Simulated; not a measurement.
## Electronic structure of DyCd in real space

```xyz
2
Lattice="3.6980 0.0000 0.0000 0.0000 3.6980 0.0000 0.0000 0.0000 3.6980" Properties=species:S:1:pos:R:3 pbc="T T T"
Dy    1.8490    1.8490    1.8490
Cd    0.0000    0.0000    0.0000
```

Space group Pm-3m; a cell that goes back to a database of computed crystals (as listed there, or changed since), not necessarily the ambient phase; computed pressure about 5 GPa in this cell; the SCF solution may not be the lowest one; no Hubbard U on the f states and no spin–orbit coupling; the program warned that a lower state may break the symmetry and an open shell was started evenly filled; spin-polarised.

Method: Kohn-Sham DFT of a periodic cell, PBE, built-in PAW.

In a PAW calculation such maps are meaningful between the atoms, not at the nuclei.

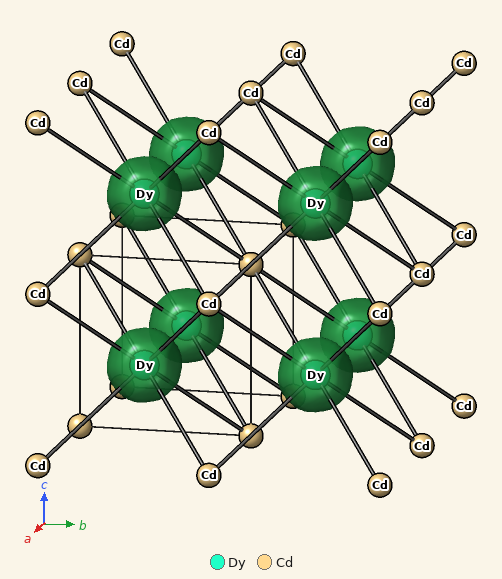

Figure 1. Isosurfaces of the spin density (up minus down) at +0.3 (green) and −0.3 e/Å³ (red), seen slightly off an axis. Sticks mark near contacts.

Describe the spin distribution.

The largest spin moments sit on Dy: +4.6 μB in one cell of 2 atoms: parallel main moments, as the calculation's own cell holds one site of this kind. The cell of the calculation (2 atoms) carries 4.6 μB of net spin moment. Only one sign reaches the isovalue.

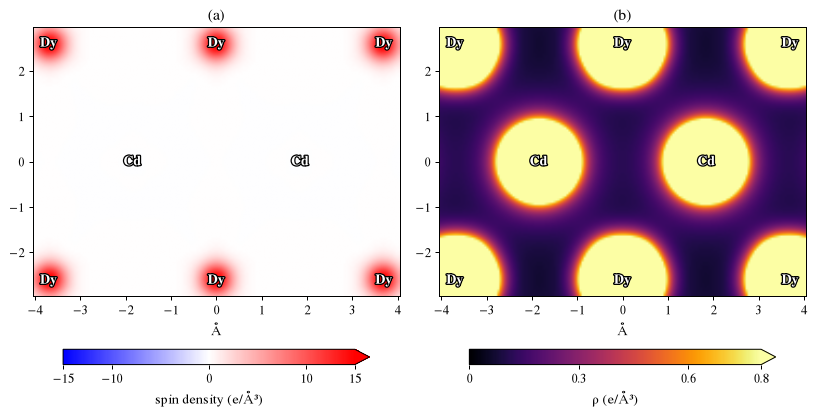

Figure 2. (a) spin density (up minus down); (b) valence electron density on the (101) plane of the conventional cell.

What do the fields say about this system?

The plane passes through Dy and Cd nuclei.
Dy–Cd (3.20 Å): ρ is about 0.15 e/Å³ halfway.
Between the atoms the lowest density in this plane is 0.07 e/Å³.

Timing: the PBE single point behind this (2 atoms in its input) took 18 s (wall time) on 2 threads of Intel Xeon 6975P-C (Granite Rapids), with a peak memory of 0.45 GiB. Launch command: `dft run input.yaml --threads 2 --pin off --max-ram 5120MiB --backend cpu --events-out ev --progress --plain --runs-dir out`. The host was shared, so the time is rough. The program was a development build.
